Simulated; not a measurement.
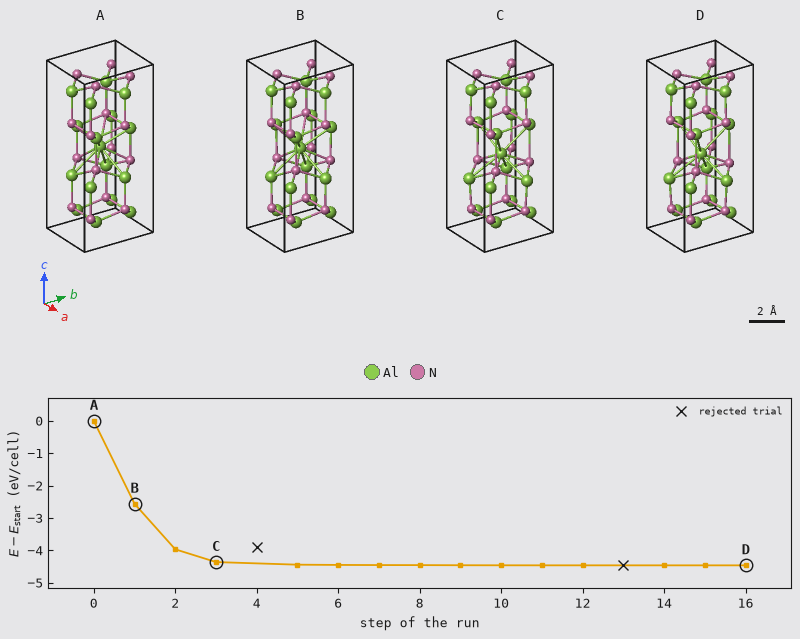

Frames of a relaxation of a defect cell of composition Al17N16, marked on the history of the run. Style: ball-and-stick. Shown: the cell of the calculation (origin shifted), slightly off an axis.

Case: Al interstitial, charge +0, atoms relaxed.

Level of theory: DFT PBE, scalar-relativistic, plane waves, PAW.

The input:
```yaml
crystal:
  lattice:
    - [3.1302084199, -5.4216800216, 0.0]
    - [-6.2604168399, 0.0, 0.0]
    - [0.0, 0.0, -10.0360866438]
  atoms:
    - { symbol: Al, position: [0.3333333333, 0.1666666667, 0.2503828871] }
    - { symbol: Al, position: [0.3333333333, 0.1666666667, 0.7503828871] }
    - { symbol: Al, position: [0.8333333333, 0.1666666667, 0.2503828871] }
    - { symbol: Al, position: [0.8333333333, 0.1666666667, 0.7503828871] }
    - { symbol: Al, position: [0.3333333333, 0.6666666667, 0.2503828871] }
    - { symbol: Al, position: [0.3333333333, 0.6666666667, 0.7503828871] }
    - { symbol: Al, position: [0.8333333333, 0.6666666667, 0.2503828871] }
    - { symbol: Al, position: [0.8333333333, 0.6666666667, 0.7503828871] }
    - { symbol: Al, position: [0.1666666667, 0.3333333333, 0.0003828871] }
    - { symbol: Al, position: [0.1666666667, 0.3333333333, 0.5003828871] }
    - { symbol: Al, position: [0.6666666667, 0.3333333333, 0.0003828871] }
    - { symbol: Al, position: [0.6666666667, 0.3333333333, 0.5003828871] }
    - { symbol: Al, position: [0.1666666667, 0.8333333333, 0.0003828871] }
    - { symbol: Al, position: [0.1666666667, 0.8333333333, 0.5003828871] }
    - { symbol: Al, position: [0.6666666667, 0.8333333333, 0.0003828871] }
    - { symbol: Al, position: [0.6666666667, 0.8333333333, 0.5003828871] }
    - { symbol: "N", position: [0.3333333333, 0.1666666667, 0.0596171129] }
    - { symbol: "N", position: [0.3333333333, 0.1666666667, 0.5596171129] }
    - { symbol: "N", position: [0.8333333333, 0.1666666667, 0.0596171129] }
    - { symbol: "N", position: [0.8333333333, 0.1666666667, 0.5596171129] }
    - { symbol: "N", position: [0.3333333333, 0.6666666667, 0.0596171129] }
    - { symbol: "N", position: [0.3333333333, 0.6666666667, 0.5596171129] }
    - { symbol: "N", position: [0.8333333333, 0.6666666667, 0.0596171129] }
    - { symbol: "N", position: [0.8333333333, 0.6666666667, 0.5596171129] }
    - { symbol: "N", position: [0.1666666667, 0.3333333333, 0.3096171129] }
    - { symbol: "N", position: [0.1666666667, 0.3333333333, 0.8096171129] }
    - { symbol: "N", position: [0.6666666667, 0.3333333333, 0.3096171129] }
    - { symbol: "N", position: [0.6666666667, 0.3333333333, 0.8096171129] }
    - { symbol: "N", position: [0.1666666667, 0.8333333333, 0.3096171129] }
    - { symbol: "N", position: [0.1666666667, 0.8333333333, 0.8096171129] }
    - { symbol: "N", position: [0.6666666667, 0.8333333333, 0.3096171129] }
    - { symbol: "N", position: [0.6666666667, 0.8333333333, 0.8096171129] }
    - { symbol: Al, position: [-0.0209016169, -0.0043558623, 0.9050231631], spin: 1.0 }
basis:
  ecutwfc: 420
  xc_grid: 2
kpoints:
  mp_grid: { grid: [2, 2, 2], shift: [0.0, 0.0, 0.0] }
hamiltonian:
  xc: pbe
scf:
  occupations: { method: gaussian, width: 0.02 }
output:
  forces: true
  stress: false
  eigenvalues: true
  populations: true
  write_density: true
  write_potential: true
  elf: true
  volumetric_format: npy
magnetization:
  spin_polarized: true
relax:
  adjacent_minimum: "off"
  f_tol: 0.02
  max_steps: 60
```

Launched with:
```bash
dft run input.yaml --threads 4 --pin off --max-ram 10240MiB --backend cpu --events-out ev --progress --plain --runs-dir out
```

Question: What happens along the run?

Answer: After 14 accepted moves (16 points after the start) the energy has fallen by 4.460 eV per cell of the calculation. The largest force component goes from 7.1 to 0.0095 eV/Å. The line search rejected the trial steps at points 4, 13 of the run, counted from 0. Al33 moves most: 0.43 Å along [1 0 −3]. By element the largest moves are Al 0.43 Å, N 0.21 Å. The cell doesn't change. Near-neighbour distances that change, for instance: N19–Al33 2.316 → 2.855 Å, N23–Al33 2.367 → 2.890 Å, Al15–N32 1.915 → 2.347 Å, Al15–Al33 1.946 → 2.371 Å. Among the angles between lasting bonds that change: N21–Al9–Al33 170.1° → 146.7°, N21–Al15–Al33 168.7° → 146.4°, N21–Al13–Al33 171.2° → 149.3°. The program noted that the starting moments weren't kept. The run may lie on a higher electronic state than the lowest, so the end point isn't shown to be the ground-state structure. Cost: 4.5 min on 4 threads of Arm Neoverse V1, on a shared host, peak memory 1.3 GiB. From step 0 to 1: Al15 moves most (0.11 Å), energy −2.560 eV per cell of the calculation. From step 1 to 3: Al33 moves most (0.31 Å), energy −1.799 eV per cell of the calculation. From step 3 to 16: N atoms move most (0.08 Å), energy −0.101 eV per cell of the calculation.

Limits of the set-up: the k-point mesh may be coarse for a cell with partly filled bands; the periodic images lie only 6.3 Å apart, so the values are limited by the cell's size.
